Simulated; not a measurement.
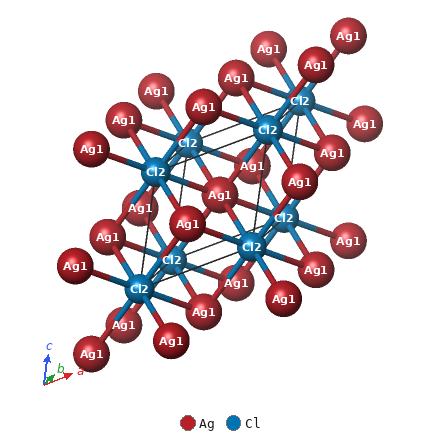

The system is AgCl (Fm-3m, No. 225; 2 atoms in the cell); the picture shows the reference structure. The cell is strained homogeneously, by one strain along x and y and another along z, with fractional coordinates fixed (x, y and z along the cube axes). The first coordinate is: strain along x and y; the second: strain along z. The scan uses a 5 × 5 grid. Energies are in meV/atom, from the lowest grid point. These are results of an electronic-structure code, DFT PBE, scalar-relativistic, plane waves, PAW, not measurements. Settings: cutoff 420 eV, k-mesh 8×8×8, gaussian smearing 0.05 eV, no spin polarisation.

Its coordinates:

```yaml
crystal:
  lattice:
    - [0.00000, 2.80602, 2.80602]
    - [2.80602, 0.00000, 2.80602]
    - [2.80602, 2.80602, 0.00000]
  atoms:
    - { symbol: Ag, position: [0.50000, 0.50000, 0.50000] }
    - { symbol: Cl, position: [0.00000, 0.00000, 0.00000] }
```

Range: strain along x and y from −8 to 8 %; strain along z from −8 to 8 %.

Predict the map.

The lowest grid point is at strain along x and y = 0 %, strain along z = 0 %. It is the only kind of minimum in the scanned range. The highest grid point, strain along x and y = −8 %, strain along z = −8 %, lies 238 meV/atom above the lowest. Round the minimum the valley is strongly tilted: raising strain along x and y shifts the best value of strain along z downwards (coupling k₁₂/√(k₁₁k₂₂) about 0.8). The gap on the k-mesh is 0.9 eV at the lowest point and runs from 0.5 to 1.1 eV over the map.

| strain along z ↓, strain along x and y → | −8 | −4 | 0 | 4 | 8 |
| --- | --- | --- | --- | --- | --- |
| 8 | 77 | 12 | 16 | 58 | 120 |
| 4 | 91 | 13 | 5 | 35 | 86 |
| 0 | 118 | 24 | 0 | 16 | 54 |
| −4 | 163 | 49 | 7 | 6 | 29 |
| −8 | 238 | 100 | 35 | 14 | 19 |

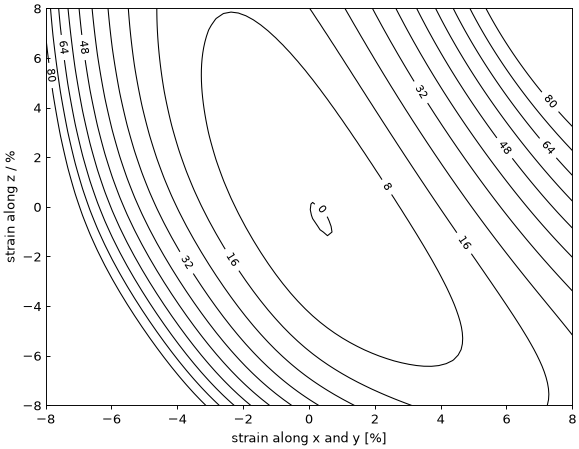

In the figure: contour lines labelled in meV/atom (none above 80). Between grid points the surface is interpolated.
